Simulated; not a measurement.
Here is a crystal structure:

```
CELL_PARAMETERS angstrom
3.37035 0.00000 0.00000
0.00000 3.37035 0.00000
0.00000 0.00000 3.37035
ATOMIC_POSITIONS crystal
Sc 0.00000 0.00000 0.00000
Al 0.50000 0.50000 0.56676
```

> What would you see if this were drawn?

The material is ScAl. It takes space group P4mm (No. 99) on a primitive tetragonal lattice. It has 2 atoms to the cell (1 Sc, 1 Al). Sc bonds to eight Al in a distorted cubic arrangement at 2.79 to 3.05 Å. The neighbours of Al are eight Sc in a distorted cubic arrangement at 2.79 to 3.05 Å. The bonds build a three-dimensional framework.

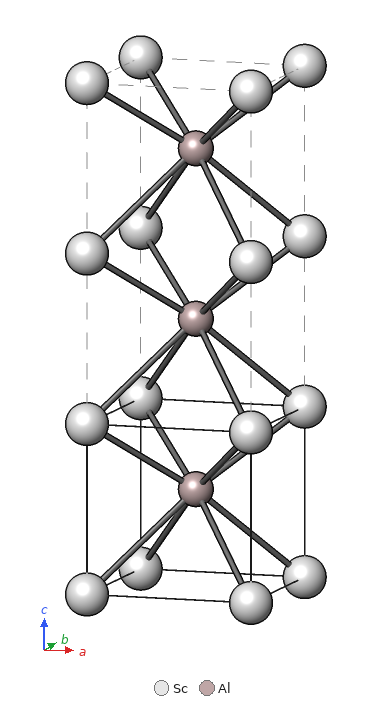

Crystal structure, ball-and-stick style, seen slightly off an axis. The structure is repeated 1×1×3 times; solid lines mark one conventional unit cell.

Provenance: a structure listed in the Materials Project. The cell was then strained or its atoms displaced on purpose. An electronic-structure calculation with the program was run on it.

At this level of theory the cell isn't at rest (force components up to 1.1 eV/Å), so its distances can differ from those at equilibrium, the more so the softer the solid.

Time and hardware: the PBE single point behind this (2 atoms in its input) needed 12 s on one thread of Intel Xeon at 2.7 GHz, with a peak memory of 0.45 GiB. Launch command: `dft run input.yaml --threads 1 --pin off --max-ram 2560MiB --backend cpu --events-out ev --progress --plain --runs-dir out`. The host was shared with other jobs. The program was a development build.
